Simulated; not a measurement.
## Run report: Al15Ga16As32P (charge +1), single-point calculation (part 1 of 3)

The run: single-point calculation of Al15Ga16As32P (defect cell, 64 atoms in the cell, total charge +1). Method and program: DFT PBE, scalar-relativistic, plane waves, PAW, spin-polarised.

The structure derives from a Materials Project entry.

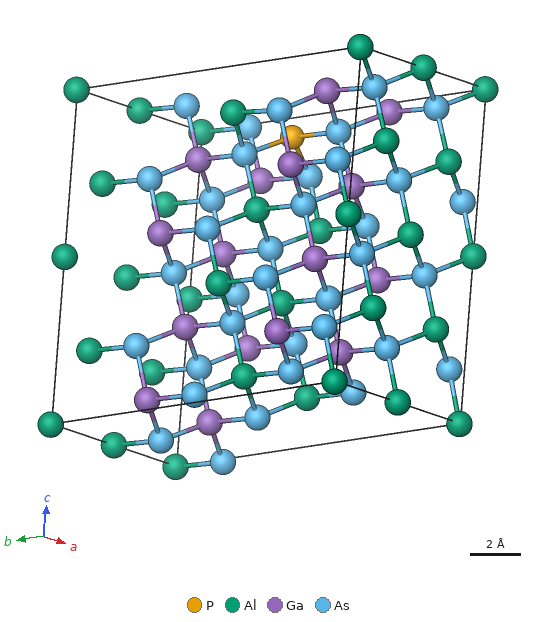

**Figure 1.** The input geometry (ball-and-stick view of the cell of the calculation, seen at an oblique angle). An atom can appear more than once, as a periodic image.

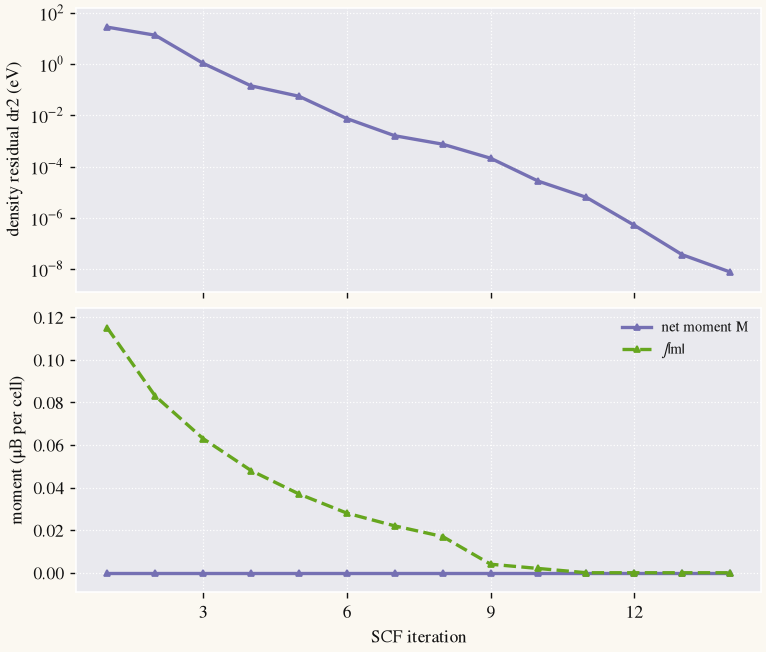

**Figure 2.** Convergence of the self-consistent field: density residual dr2 and magnetic moment against the SCF iteration. The residual falls at every step. The net moment stays at 0.0 μB per cell, and ∫|m| falls to zero.

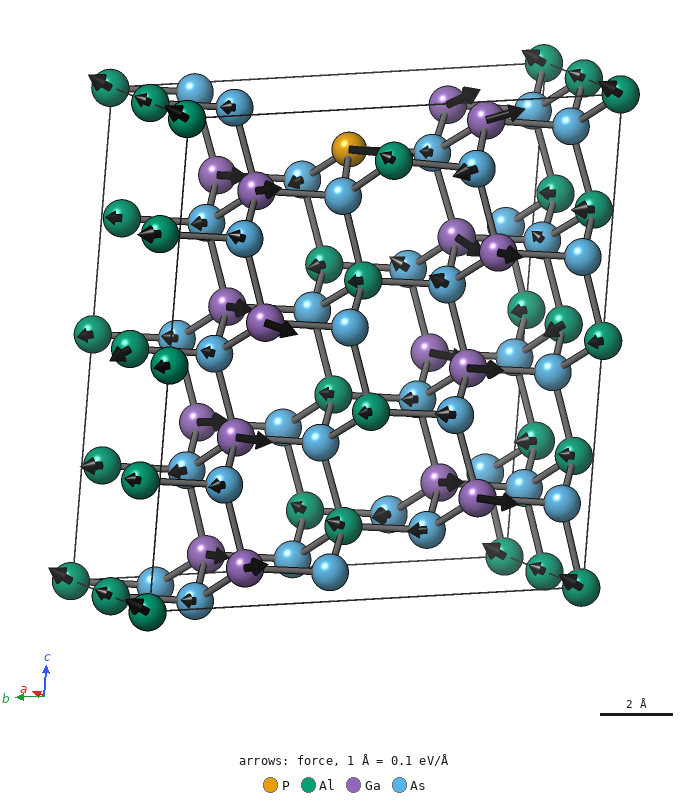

**Figure 3.** Forces on the atoms as black arrows (ball-and-stick view of the cell of the calculation, seen at an oblique angle); the smallest are left out. The largest act on P1 (0.19 eV/Å); Ga27 (0.12 eV/Å); Ga17, Ga18, Ga23 (0.12 eV/Å); Ga25 (0.11 eV/Å), among others. Atoms are counted from 1 in the order of the input and aren't labelled in the picture. The geometry is not a stationary point of this energy.

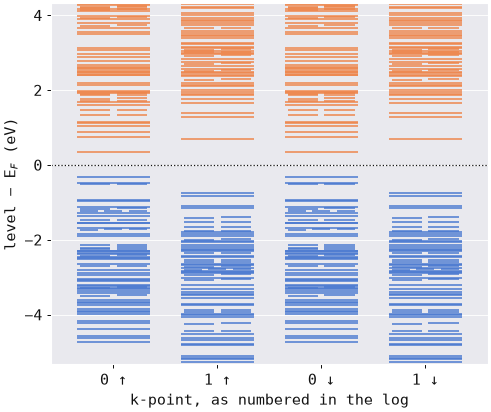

**Figure 4.** Kohn–Sham levels near the Fermi level (dotted) at the few k-points that the log prints; levels within 0.02 eV of each other stand side by side. The system is metallic on the full mesh.

The input and output of the run follow.

The input
```yaml
crystal:
  lattice:
    - [-8.022645, 0.0, 1.0e-06]
    - [2.005661, 1.157969, -13.091757]
    - [1.0e-06, -13.895629, 1.0e-06]
  atoms:
    - { symbol: P, position: [0.6262367514, 0.507718626, 0.8730911643], spin: 0.2 }
    - { symbol: Al, position: [0.1226033508, 0.4942570804, 0.8812810573] }
    - { symbol: Al, position: [0.3720741892, 0.4975855855, 0.6232079926] }
    - { symbol: Al, position: [0.2496827834, -0.0006485975, 0.7497217767] }
    - { symbol: Al, position: [0.8764783785, 0.4981010085, 0.6235717175] }
    - { symbol: Al, position: [0.7484329617, -0.0008140529, 0.7502957636] }
    - { symbol: Al, position: [0.124805968, 0.5005061282, 0.3725189745] }
    - { symbol: Al, position: [-0.0013166133, -0.0008931015, 0.4992139639] }
    - { symbol: Al, position: [0.6240453186, 0.4991167132, 0.375814744] }
    - { symbol: Al, position: [0.5002619818, 0.0014543124, 0.5011754364] }
    - { symbol: Al, position: [0.8756310895, 0.4972537148, 0.1247224756] }
    - { symbol: Al, position: [0.7493101758, -0.0013846351, 0.249182682] }
    - { symbol: Al, position: [0.3725303279, 0.4979022672, 0.1252243612] }
    - { symbol: Al, position: [0.2491671919, -0.0002327108, 0.2502490802] }
    - { symbol: Al, position: [0.499582243, 0.0006270817, -0.0001044789] }
    - { symbol: Al, position: [0.0008272454, 0.003757873, -0.0009450854] }
    - { symbol: Ga, position: [0.813386192, 0.2531213126, 0.9392578012] }
    - { symbol: Ga, position: [0.3130274448, 0.2531664367, 0.9394731167] }
    - { symbol: Ga, position: [0.5640030173, 0.2537248813, 0.6864062674] }
    - { symbol: Ga, position: [0.4368146747, 0.749592745, 0.8131695395] }
    - { symbol: Ga, position: [0.0617842481, 0.2470027912, 0.686899425] }
    - { symbol: Ga, position: [0.9387261436, 0.7510680372, 0.8134686792] }
    - { symbol: Ga, position: [0.3116196553, 0.2491451573, 0.4367051171] }
    - { symbol: Ga, position: [0.1879095209, 0.7506173311, 0.5617568686] }
    - { symbol: Ga, position: [0.8130448895, 0.2491294796, 0.436558596] }
    - { symbol: Ga, position: [0.6871995414, 0.7495244411, 0.5628012247] }
    - { symbol: Ga, position: [0.0625146246, 0.2491723387, 0.188941232] }
    - { symbol: Ga, position: [0.9370437591, 0.7498817843, 0.312435379] }
    - { symbol: Ga, position: [0.5621673811, 0.2485013043, 0.1889479069] }
    - { symbol: Ga, position: [0.4381227411, 0.7511480677, 0.313390015] }
    - { symbol: Ga, position: [0.6893133768, 0.7526333709, 0.0604571848] }
    - { symbol: Ga, position: [0.1876622759, 0.7518409944, 0.063704863] }
    - { symbol: As, position: [0.9556951808, 0.815559916, 0.9838085345] }
    - { symbol: As, position: [0.4525418627, 0.8130992493, 0.9838849625] }
    - { symbol: As, position: [0.7025938127, 0.8110723499, 0.7347962704] }
    - { symbol: As, position: [0.5804603523, 0.3231748925, 0.8599365357], spin: 0.2 }
    - { symbol: As, position: [0.2036847153, 0.8113964403, 0.7336614523] }
    - { symbol: As, position: [0.0775044007, 0.3094354282, 0.8587404152] }
    - { symbol: As, position: [0.4543883222, 0.8138635508, 0.4850897478] }
    - { symbol: As, position: [0.326263509, 0.3112997127, 0.6084465604] }
    - { symbol: As, position: [0.9523890381, 0.8119918109, 0.4839758441] }
    - { symbol: As, position: [0.8305049956, 0.3117635605, 0.6082815875] }
    - { symbol: As, position: [0.2032634281, 0.8128080091, 0.2351545519] }
    - { symbol: As, position: [0.0785831769, 0.3133082698, 0.3593897929] }
    - { symbol: As, position: [0.7029062446, 0.8109321187, 0.2331286987] }
    - { symbol: As, position: [0.5781876579, 0.3122580849, 0.3598446292] }
    - { symbol: As, position: [0.827972744, 0.3113514038, 0.1107039538] }
    - { symbol: As, position: [0.3284329061, 0.3119048332, 0.1108483579] }
    - { symbol: As, position: [0.7631630793, 0.0641654225, 0.9209805213] }
    - { symbol: As, position: [0.2682895649, 0.0641685008, 0.9204914126] }
    - { symbol: As, position: [0.5155438313, 0.0639992009, 0.673590702] }
    - { symbol: As, position: [0.3765540393, 0.5592253131, 0.7968906901], spin: 0.2 }
    - { symbol: As, position: [0.0137166633, 0.0591819204, 0.67124706] }
    - { symbol: As, position: [0.9014085992, 0.56034235, 0.7973125592], spin: 0.2 }
    - { symbol: As, position: [0.2647228361, 0.0612073822, 0.421898483] }
    - { symbol: As, position: [0.1405267637, 0.5624290157, 0.5452835669] }
    - { symbol: As, position: [0.7647324488, 0.0609677066, 0.420856003] }
    - { symbol: As, position: [0.6399783579, 0.560999549, 0.5482773194] }
    - { symbol: As, position: [0.0149409803, 0.0613580395, 0.1714999806] }
    - { symbol: As, position: [0.887120699, 0.5616827248, 0.2956436014] }
    - { symbol: As, position: [0.5144953175, 0.0606168366, 0.1716647637] }
    - { symbol: As, position: [0.3929966792, 0.5627594447, 0.2960976211] }
    - { symbol: As, position: [0.6400431681, 0.5607532116, 0.0438843734], spin: 0.2 }
    - { symbol: As, position: [0.1403962187, 0.5630323166, 0.0493034086] }
magnetization:
  spin_polarized: true
total_charge: 1
basis:
  ecutwfc: 420
  fft_grid_basis: typed
kpoints:
  mp_grid: { grid: [2, 1, 1] }
hamiltonian:
  xc: pbe
  pseudopotentials: { kind: paw }
scf:
  occupations: { method: gaussian, width: 0.05 }
output:
  forces: true
  stress: false
  eigenvalues: true
  bader: true
  write_density: true
  volumetric_format: npy
  populations: true
```

Launch command:
```bash
dft run input.yaml --threads 8 --pin off --max-ram 16384MiB --backend cpu --events-out ev --progress --plain --runs-dir out
```

What the program printed
```
Engine: dft, x86_64-unknown-linux-gnu
Pseudopotentials: kind: paw
Pseudopotential: P, paw, valence charge 5, recommended cutoff 420 eV (normal), P.paw
Pseudopotential: Al, paw, valence charge 3, recommended cutoff 420 eV (normal), Al.paw
Pseudopotential: Ga, paw, valence charge 13, recommended cutoff 420 eV (normal), Ga.paw
Pseudopotential: As, paw, valence charge 15, recommended cutoff 420 eV (normal), As.paw
Functional definition: PBE
  parameter kappa = 0.804
  parameter beta = 0.06672455060314922
  exchange = pbe_x(kappa = kappa, mu = beta*pi^2/3)
  correlation = pbe_c(beta = beta)
Crystal: 64 atoms, lattice volume = 1459.465 Å³
Basis set: ecut = 420 eV, 28541 PW (Γ), exchange–correlation on 108×180×192 points (8 copies of the dense FFT grid, shifted against one another)
Bands: 443, of which v1, the nominal top of the filled ones, is band 369 counted from 1 (368 counted from 0)
Symmetry: 1 space group operations
Space group: P1 (ITA 1), of the structure as read, at distance tolerance 1.1e-4 Å
Magnetic group: BNS 1.1 (UNI 1), of the structure as read, at distance tolerance 1.1e-4 Å
k-points: 2
Non-local potential: P, projectors of the file, l = 0: 2, l = 1: 2, l = 2: 2
Non-local potential: Al, projectors of the file, l = 0: 2, l = 1: 2, l = 2: 1
Non-local potential: Ga, projectors of the file, l = 0: 2, l = 1: 2, l = 2: 3, l = 3: 1
Non-local potential: As, projectors of the file, l = 0: 2, l = 1: 2, l = 2: 3, l = 3: 1
PAW form: soft (Blöchl's): semilocal exchange-correlation on the pseudo side does not see the compensation charge
PAW one-centre angular grid: P, 110 points (default); XC on 64 Gauss nodes
PAW one-centre angular grid: Al, 110 points (default); XC on 64 Gauss nodes
PAW one-centre angular grid: Ga, 590 points (default); XC on 64 Gauss nodes
PAW one-centre angular grid: As, 590 points (default); XC on 64 Gauss nodes
Initial density: superposition of atomic densities (chi_scale 0.1, normalization cell)
Starting moments: Σ|m| = 1 μB on 5 of 64 sites
Initial wavefunctions: pseudopotential atomic-orbital guess
Functional: x = pbe(κ = 0.804, μ = 0.2195149727645171), c = pbe(β = 0.06672455060314922)
```

Run time: the run behind this (64 atoms in its input) took 4.1 min of wall time on 8 threads of Intel Xeon Platinum 8259CL (Skylake/Cascade Lake), with a peak memory of 9.4 GiB. The host was shared with other jobs. The program was a development build.
